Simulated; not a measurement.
The cell of LaAlO3 in space group R-3c. Source of the atomic positions: the input geometry of an electronic-structure calculation (not necessarily at equilibrium).

```
La Al O
1.0
     5.36279    0.00000    0.00000
    -2.68140    4.64432    0.00000
     0.00000    0.00000   13.09241
La Al O
6 6 18
Direct
  0.33333 0.66667 0.91667
  0.33333 0.66667 0.41667
  0.00000 0.00000 0.25000
  0.00000 0.00000 0.75000
  0.66667 0.33333 0.58333
  0.66667 0.33333 0.08333
  0.00000 0.00000 0.00000
  0.33333 0.66667 0.16667
  0.66667 0.33333 0.33333
  0.00000 0.00000 0.50000
  0.33333 0.66667 0.66667
  0.66667 0.33333 0.83333
  0.53173 0.53173 0.25000
  0.00000 0.46827 0.25000
  0.46827 0.00000 0.25000
  0.13494 0.80161 0.08333
  0.19839 0.33333 0.08333
  0.66667 0.86506 0.08333
  0.19839 0.86506 0.58333
  0.66667 0.80161 0.58333
  0.13494 0.33333 0.58333
  0.80161 0.13494 0.41667
  0.86506 0.66667 0.41667
  0.33333 0.19839 0.41667
  0.86506 0.19839 0.91667
  0.33333 0.13494 0.91667
  0.80161 0.66667 0.91667
  0.46827 0.46827 0.75000
  0.53173 0.00000 0.75000
  0.00000 0.53173 0.75000
```

Bond valence s = exp((R0 − d)/b), R0 fitted to published crystal structures with b = 0.37 Å; R0 in Å: La3+–O 2.164; Al3+–O 1.637.

Question: Calculate the bond-valence sums (anions within 5 Å).

Answer:
| site | x, y, z | formal valence | bond-valence sum | difference |
| --- | --- | --- | --- | --- |
| La1 | 0.333, 0.667, 0.917 | +3 | 3.16 | 0.16 |
| Al1 | 0.000, 0.000, 0.000 | +3 | 2.96 | -0.04 |
| O1 | 0.532, 0.532, 0.250 | −2 | 2.04 | 0.04 |

The global instability index (root mean square of the differences over all atoms) is 0.08 v.u.: little strain. The cell was not relaxed for this table, and a volume that is off by a few per cent shifts all sums together.

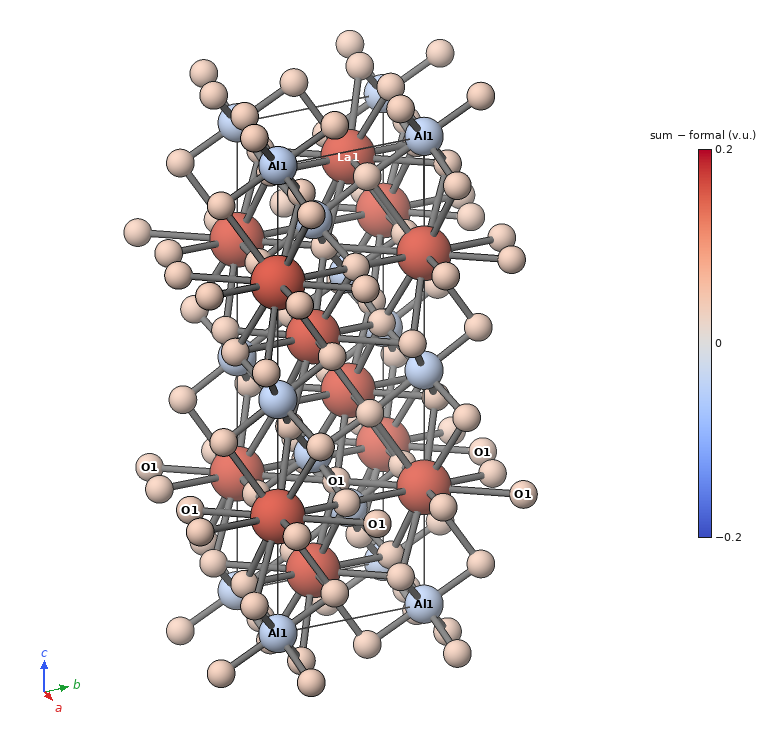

Atoms coloured by sum less the size of the formal valence, view slightly off an axis.

The run behind this (10 atoms in its input) took 82 s (wall time) on 4 threads of Arm Neoverse V1, with a peak memory of 1.1 GiB. Command: `dft run input.yaml --threads 4 --pin off --max-ram 10240MiB --backend cpu --events-out ev --progress --plain --runs-dir out`. The host was shared with other jobs. The program was a development build.
